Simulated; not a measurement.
**Run report: BaCu13, band-structure calculation (part 1 of 2)**

System: BaCu13 (Fm-3c, 28 atoms in the cell).
Method: DFT LDA, scalar-relativistic, plane waves, PAW, no spin polarisation.

The structure derives from a Materials Project entry. Figures and captions count atoms from 1; the log counts them from 0 in places.

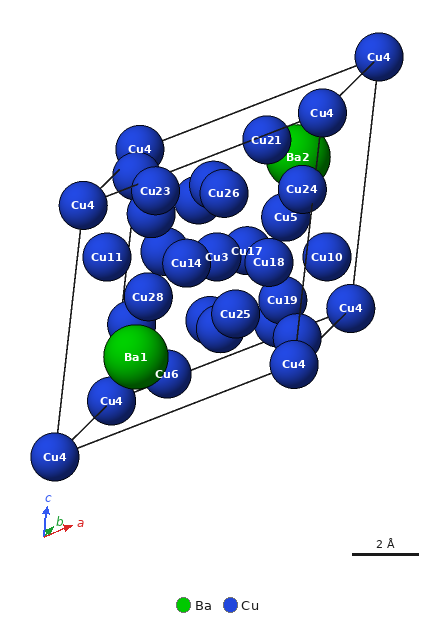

*The structure as given in the input (spheres-only view of the cell of the calculation, seen slightly off an axis; atoms are numbered from 1 in the order of the input). An atom can appear more than once, as a periodic image.*

Input file
```yaml
crystal:
  lattice:
    - [0.0, 5.6878462243, 5.6878462243]
    - [5.6878462243, 0.0, 5.6878462243]
    - [5.6878462243, 5.6878462243, 0.0]
  atoms:
    - { symbol: Ba, position: [0.25, 0.25, 0.25] }
    - { symbol: Ba, position: [0.75, 0.75, 0.75] }
    - { symbol: Cu, position: [0.5, 0.5, 0.5] }
    - { symbol: Cu, position: [0.0, 0.0, 0.0] }
    - { symbol: Cu, position: [0.794654682, 0.4355946993, 0.5644053007] }
    - { symbol: Cu, position: [0.294654682, 0.705345318, 0.0644053007] }
    - { symbol: Cu, position: [0.0644053007, 0.9355946993, 0.294654682] }
    - { symbol: Cu, position: [0.294654682, 0.9355946993, 0.705345318] }
    - { symbol: Cu, position: [0.9355946993, 0.294654682, 0.0644053007] }
    - { symbol: Cu, position: [0.9355946993, 0.705345318, 0.294654682] }
    - { symbol: Cu, position: [0.0644053007, 0.294654682, 0.705345318] }
    - { symbol: Cu, position: [0.5644053007, 0.4355946993, 0.205345318] }
    - { symbol: Cu, position: [0.205345318, 0.4355946993, 0.794654682] }
    - { symbol: Cu, position: [0.4355946993, 0.205345318, 0.5644053007] }
    - { symbol: Cu, position: [0.205345318, 0.794654682, 0.5644053007] }
    - { symbol: Cu, position: [0.4355946993, 0.5644053007, 0.794654682] }
    - { symbol: Cu, position: [0.5644053007, 0.794654682, 0.4355946993] }
    - { symbol: Cu, position: [0.794654682, 0.205345318, 0.4355946993] }
    - { symbol: Cu, position: [0.794654682, 0.5644053007, 0.205345318] }
    - { symbol: Cu, position: [0.0644053007, 0.705345318, 0.9355946993] }
    - { symbol: Cu, position: [0.705345318, 0.294654682, 0.9355946993] }
    - { symbol: Cu, position: [0.705345318, 0.9355946993, 0.0644053007] }
    - { symbol: Cu, position: [0.294654682, 0.0644053007, 0.9355946993] }
    - { symbol: Cu, position: [0.9355946993, 0.0644053007, 0.705345318] }
    - { symbol: Cu, position: [0.705345318, 0.0644053007, 0.294654682] }
    - { symbol: Cu, position: [0.5644053007, 0.205345318, 0.794654682] }
    - { symbol: Cu, position: [0.4355946993, 0.794654682, 0.205345318] }
    - { symbol: Cu, position: [0.205345318, 0.5644053007, 0.4355946993] }
basis:
  ecutwfc: 420
kpoints:
  mp_grid: { grid: [6, 6, 6] }
  band_path:
    path:
      - [[0.0, 0.0, 0.0], [0.5, 0.0, 0.5], [0.625, 0.25, 0.625]]
      - [[0.375, 0.375, 0.75], [0.0, 0.0, 0.0], [0.5, 0.5, 0.5], [0.5, 0.25, 0.75], [0.5, 0.0, 0.5]]
    npoints: 10
hamiltonian:
  xc: lda
scf:
  occupations: { method: gaussian, width: 0.1 }
  n_extra_bands: 70
output:
  forces: true
  stress: true
  eigenvalues: true
  populations: true
  dos: { projected: true, de: 0.02, nscf_kmesh: { grid: [9, 9, 9] } }
  bader: false
```

Machine: 8 threads of Arm Neoverse V1, 24 GiB of memory available, shared host.

Launch command:
```bash
dft run input.yaml --threads 8 --pin off --max-ram 22528MiB --backend cpu --events-out ev --progress --plain --runs-dir out
```

Log
```
scf.n_extra_bands = 70 over 257 filled bands (N_el = 514.0): the run solves 327 bands
Engine: dft, aarch64-unknown-linux-gnu
Pseudopotentials: kind: paw
Pseudopotential: Ba, paw, valence charge 10, recommended cutoff 420 eV (normal), Ba.paw
Pseudopotential: Cu, paw, valence charge 19, recommended cutoff 420 eV (normal), Cu.paw
Functional definition: SPW92
  exchange = slater_x
  correlation = pw_c
Crystal: 28 atoms, lattice volume = 368.022 Å³
Basis set: ecut = 420 eV, 7239 PW (Γ)
Bands: 327, of which v1, the nominal top of the filled ones, is band 257 counted from 1 (256 counted from 0)
Symmetry: 48 space group operations
Space group: Fm-3c (ITA 226), of the structure as read, at distance tolerance 7.2e-5 Å
k-points: 16 of 216
Non-local potential: Ba, projectors of the file, l = 0: 3, l = 1: 2, l = 2: 2, l = 3: 2
Non-local potential: Cu, projectors of the file, l = 0: 3, l = 1: 2, l = 2: 3, l = 3: 1
PAW form: soft (Blöchl's): semilocal exchange-correlation on the pseudo side does not see the compensation charge
PAW frozen core: Ba, regenerated for the run's functional, and the local potential with it (the file was generated under x = pbe(κ = 0.804, μ = 0.2195149727645171), c = pbe(β = 0.06672455060314922))
PAW frozen core: Cu, regenerated for the run's functional, and the local potential with it (the file was generated under x = pbe(κ = 0.804, μ = 0.2195149727645171), c = pbe(β = 0.06672455060314922))
PAW one-centre angular grid: Ba, 194 points (default); XC on 64 Gauss nodes
PAW one-centre angular grid: Cu, 590 points (default); XC on 64 Gauss nodes
Initial density: superposition of atomic densities (neutral atoms: chi_scale 0, normalization atom), corrected by the library's trained network
Initial wavefunctions: pseudopotential atomic-orbital guess
Functional: x = slater, c = lda
SCF iter   1: F=—  HF=-182008.157197 eV  |F-HF|=—  |Δ(HF+E_count)|=         —  Δρ=2.14e-2  dr2=7.67e-1  ethr=1.77e-3  ⟨swp⟩=5.0  Hψ=20664  notcnv=0  defer=735
preconditioner: auto → Kerker (q_TF=auto, 2.885 Å⁻¹)  [metal: Δε(μ)=0.015 eV  Ē_g=10.765 eV  σ=0.100 eV  W_gap=0.09  n_scr=168 (ndim 8)  ℏωp=33.9 eV  f_vac=0.000  D(μ)=7.71/eV (n_scr^D=58)]
SCF iter   2: F=—  HF=-182007.970451 eV  |F-HF|=—  |Δ(HF+E_count)|=   1.87e-1  Δρ=2.26e-3  dr2=8.36e-3  ethr=1.49e-4  ⟨swp⟩=2.2  Hψ=10322  notcnv=0  defer=965
SCF iter   3: F=—  HF=-182007.965301 eV  |F-HF|=—  |Δ(HF+E_count)|=   5.15e-3  Δρ=2.29e-3  dr2=8.09e-3  ethr=1.63e-6  ⟨swp⟩=2.9  Hψ=8716  notcnv=0  defer=965
SCF iter   4: F=—  HF=-182007.962714 eV  |F-HF|=—  |Δ(HF+E_count)|=   2.59e-3  Δρ=7.51e-4  dr2=1.07e-3  ethr=1.57e-6  ⟨swp⟩=2.4  Hψ=6365  notcnv=0  defer=965
SCF iter   5: F=—  HF=-182007.962468 eV  |F-HF|=—  |Δ(HF+E_count)|=   2.46e-4  Δρ=2.33e-4  dr2=1.57e-4  ethr=2.07e-7  ⟨swp⟩=2.0  Hψ=8026  notcnv=0  defer=965
SCF iter   6: F=—  HF=-182007.962451 eV  |F-HF|=—  |Δ(HF+E_count)|=   1.62e-5  Δρ=1.37e-4  dr2=7.14e-5  ethr=3.05e-8  ⟨swp⟩=2.6  Hψ=8432  notcnv=0  defer=965
SCF iter   7: F=—  HF=-182007.962358 eV  |F-HF|=—  |Δ(HF+E_count)|=   9.33e-5  Δρ=2.71e-5  dr2=9.63e-6  ethr=1.39e-8  ⟨swp⟩=2.3  Hψ=8384  notcnv=0  defer=965
SCF iter   8: F=—  HF=-182007.962355 eV  |F-HF|=—  |Δ(HF+E_count)|=   2.75e-6  Δρ=8.50e-6  dr2=1.04e-6  ethr=1.87e-9  ⟨swp⟩=2.0  Hψ=8241  notcnv=0  defer=965
SCF iter   9: F=-182007.962355 eV  HF=-182007.962355 eV  |F-HF|=5.31e-8  |Δ(HF+E_count)|=   3.42e-7  Δρ=3.38e-6  dr2=6.15e-8  ethr=1.95e-11  ⟨swp⟩=11.8  Hψ=33649  notcnv=0
SCF 1 converged in 9 iterations: F = -182007.962355 eV  dr2 = 6.15e-8
  greatest PAW one-centre occupation: 1.000 electrons in one spin orbital (limit 2), on the Cu atom at site 26 (counted from 0), in its partial waves of l = 0
```

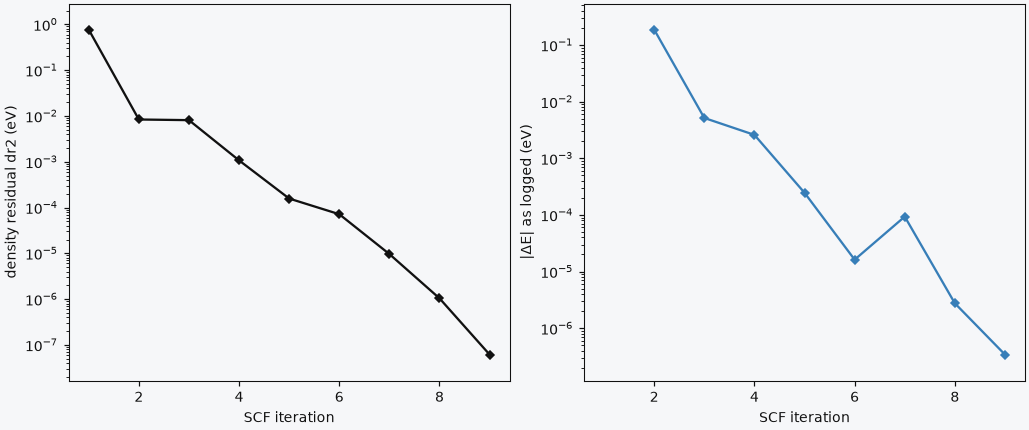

*Convergence of the self-consistent field: density residual dr2 and size of the energy change against the SCF iteration.*

The residual falls at every step.

```
NSCF: frozen V_eff on 62 k-points
NSCF: frozen V_eff on 35 k-points
SCF converged after 9 iterations
Free energy (F): -182007.962355 eV
Harris-Foulkes:  -182007.962355 eV  (|F-HF|=5.31e-8)
Internal energy: -182007.924593 eV  (E = F + TS)
E sigma→0 (E₀):  -182007.943474 eV
Entropy (-TS):   -0.037762 eV (-1.349 meV/atom)
Fermi energy:    15.877121 eV
--- Per-component energies (eV) ---
  E_band       = -9756.795746
  E_kinetic    = 8182.914058
  E_local      = -125590.994697  (includes V_loc(G=0)·N_el)
  E_nonlocal   = 10346.630101
  E_hartree    = 56196.742877
  E_xc         = -2667.531022
  E_vxc        = -3298.655657  (∫ρ·V_xc dr)
  E_paw        = -51518.510263  (= ΣΔE_a)
  E_vpaw       = -11790.124521  (= ΣTr[D̂ρ^β])
  E_aug_tail   = 0.006056  (compensation charges beyond the density's cutoff)
  E_ewald      = -76969.437896
  E_core_change = 12.256193  (= ΣΔE_core)
  E_smearing   = -0.037762  (= −TS)
  E_closure    = -0.000000  (closes the sum)
  Σ components = -182007.962355   (vs F -182007.962355, Δ=0.00e0)
--- Forces (eV/Å), atoms counted from 1 ---
  atom   1  Ba    -0.00000000     0.00000000     0.00000000
  atom   2  Ba     0.00000000     0.00000000    -0.00000000
  atom   3  Cu     0.00000000     0.00000000     0.00000000
  atom   4  Cu     0.00000000    -0.00000000    -0.00000000
  atom   5  Cu    -0.00000000     0.00251313     0.00225645
  atom   6  Cu    -0.00225645     0.00251313    -0.00000000
  atom   7  Cu     0.00225645     0.00251313    -0.00000000
  atom   8  Cu    -0.00251313    -0.00000000     0.00225645
  atom   9  Cu     0.00251313     0.00000000     0.00225645
  atom  10  Cu     0.00000000     0.00225645    -0.00251313
  atom  11  Cu    -0.00000000    -0.00225645     0.00251313
  atom  12  Cu    -0.00251313    -0.00225645     0.00000000
  atom  13  Cu     0.00225645    -0.00000000    -0.00251313
  atom  14  Cu    -0.00225645     0.00000000    -0.00251313
  atom  15  Cu     0.00251313    -0.00225645    -0.00000000
  atom  16  Cu     0.00251313     0.00225645     0.00000000
  atom  17  Cu     0.00225645    -0.00000000     0.00251313
  atom  18  Cu    -0.00251313     0.00225645    -0.00000000
  atom  19  Cu    -0.00225645     0.00000000     0.00251313
  atom  20  Cu    -0.00251313    -0.00000000    -0.00225645
  atom  21  Cu     0.00225645    -0.00251313    -0.00000000
  atom  22  Cu    -0.00000000    -0.00225645    -0.00251313
  atom  23  Cu     0.00000000     0.00225645     0.00251313
  atom  24  Cu    -0.00225645    -0.00251313     0.00000000
  atom  25  Cu     0.00251313     0.00000000    -0.00225645
  atom  26  Cu     0.00000000     0.00251313    -0.00225645
  atom  27  Cu     0.00000000    -0.00251313     0.00225645
  atom  28  Cu    -0.00000000    -0.00251313    -0.00225645
  max |Σ_I F_I| component: 1.43e-17 eV/Å
--- Stress (GPa, compression-positive) ---
        0.026120       0.000000      -0.000000
       -0.000000       0.026120      -0.000000
       -0.000000       0.000000       0.026120
  P = ⅓ Tr σ = 0.0261 GPa (0.261 kbar)
--- Band table (eV; the first three rows and the last of 16) ---
  k-point 0: bands = ["-96.4803", "-96.4803", "-96.0847", "-96.0761", "-96.0761", "-96.0761", "-96.0734", "-96.0734", "-96.0734", "-96.0724", ... 117 levels left out ..., "10.7704", "10.9867", "10.9867", "10.9867", "10.9977", "10.9977", "10.9977", "11.5274", "11.5327", "11.6501", "11.6501", "11.6501", "11.6899", "11.6899", "11.6899", "11.7875", "11.7875", "11.8648", "12.0015", "12.0015", "12.0015", "12.0027", "12.0027", "12.0027", "12.0395", "12.0625", "12.0625", "12.1099", "12.1099",
      "12.1170", "12.1170", "12.1170", "12.1481", "12.1481", "12.1481", "12.1570", "12.1570", "12.1570", "12.2755", "12.2755", "12.2755", "12.3157", "12.3157", "12.3157", "12.3886", "12.3886", "12.3886", "12.5207", "12.5282", "12.5282", "12.5282", "12.5722", "12.5722", "12.5855", "12.5855", "12.5855", "12.5974", "12.8182", "12.8184", "12.8184", "12.8432", "12.8432", "12.8432", "12.9333", "12.9333", "12.9926", "12.9926", "12.9926", "13.0319",
      "13.0319", "13.0319", "13.0393", "13.0393", "13.0393", "13.1240", "13.1240", "13.1240", "13.1401", "13.1401", "13.1401", "13.2082", "13.2082", "13.2373", "13.2373", "13.2373", "13.4717", "13.4717", "13.5331", "13.5331", "13.5331", "13.5396", "13.5396", "13.5396", "13.6392", "13.6392", "13.6392", "13.6678", "13.6678", "13.6678", "13.7801", "13.7801", "13.8188", "13.8951", "13.8951", "13.8951", "13.9500", "13.9500", "13.9500", "13.9537",
      "13.9537", "13.9537", "14.0163", "14.0163", "14.0163", "14.0688", "14.0688", "14.1485", "14.1485", "14.2257", "14.2257", "14.2257", "14.2473", "14.4494", "14.4494", "14.4494", "14.5845", "14.5845", "14.5845", "15.0403", "15.0766", "16.5151", "16.5151", "16.5151", "16.6982", "16.6982", "17.3336", "17.3336", "17.3336", "18.7015", "18.7015", "18.7015", "19.3786", "19.3786", "19.4078", "19.4078", "19.4078", "20.3805", "20.3805", "20.3805",
      "20.9387", "20.9387", "20.9387", "21.0357", "21.0357", "21.0357", "21.3829", "22.1679", "22.1900", "22.1900", "22.1900", "22.3912", "22.3912", "22.4457", "22.4457", "22.4457", "22.4722", "23.3779", "23.3779", "23.3779", "23.9755", "23.9755", "24.7795", "24.7795", "24.7795", "24.8785", "24.8785", "24.8785", "25.0227", "25.0227", "25.0227", "25.1594", "25.4926", "25.7408", "25.7408", "25.7408", "26.0219", "26.0219", "26.0219", "26.8581",
      "27.0107", "27.0107", "27.0107", "27.1664", "27.1664", "27.1664", "27.3958", "27.8021", "27.8021", "28.0053", "28.0053"]
```

Timing: the LDA single point behind this (28 atoms in its input) took 3.8 min on 8 threads of Arm Neoverse V1. The machine was shared, so the time is rough. The program was a development build.
